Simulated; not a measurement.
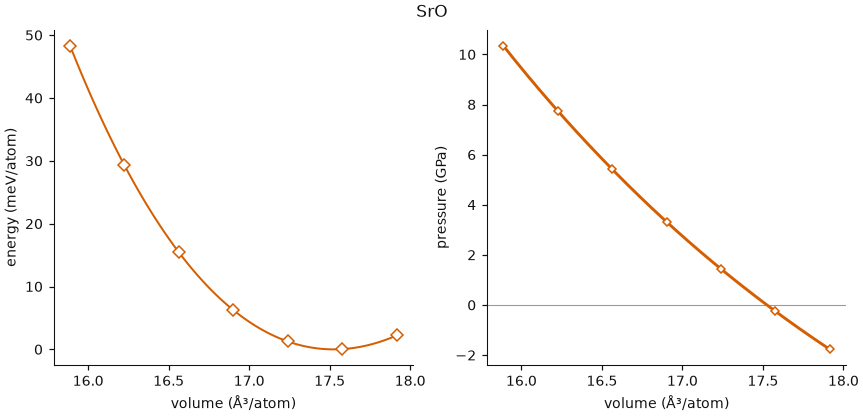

The picture above shows the energy and pressure against volume for SrO, space group Fm-3m (No. 225).

Structure:
```xyz
2
Lattice="0.0000 2.5663 2.5663 2.5663 0.0000 2.5663 2.5663 2.5663 0.0000" Properties=species:S:1:pos:R:3 pbc="T T T"
Sr    2.5663    2.5663    2.5663
O     0.0000    0.0000    0.0000
```

Computed with an electronic-structure code: all-electron LAPW DFT, no spin polarisation; energies at scaled volumes of the given cell, shape and fractions fixed, counted from the fit's minimum, third-order Birch-Murnaghan fit. Level: PBE.

```tsv
setting	value
k mesh	9×9×9
occupations	Fermi–Dirac
smearing width	0.05 eV
potentials	all electron LAPW, scalar relativistic
program settings	basis error eV/atom 0.0005
```

Q: What equilibrium volume and bulk modulus follow from the curve?

A: A third-order Birch–Murnaghan fit gives V0 = 17.52 Å³/atom, B0 = 84.6 GPa and B′ = 4.5.

Q: Read off the course of the pressure.

A: It falls from 10.35 GPa at volume 15.89 Å³/atom to −1.77 GPa at 17.92 Å³/atom, and changes sign near 17.53 Å³/atom.

The computed values:

| volume (Å³/atom) | energy (meV/atom) | pressure (GPa) |
| --- | --- | --- |
| 15.89 | 48.33 | 10.35 |
| 16.23 | 29.29 | 7.75 |
| 16.56 | 15.44 | 5.42 |
| 16.90 | 6.26 | 3.32 |
| 17.24 | 1.27 | 1.44 |
| 17.58 | 0.04 | −0.25 |
| 17.92 | 2.21 | −1.77 |

Timing: a run of the PBE equation of state behind this (2 atoms in its input) needed 35 s of wall time on one thread of Arm Neoverse V2. The host was shared, so the time is rough. The program was a development build.
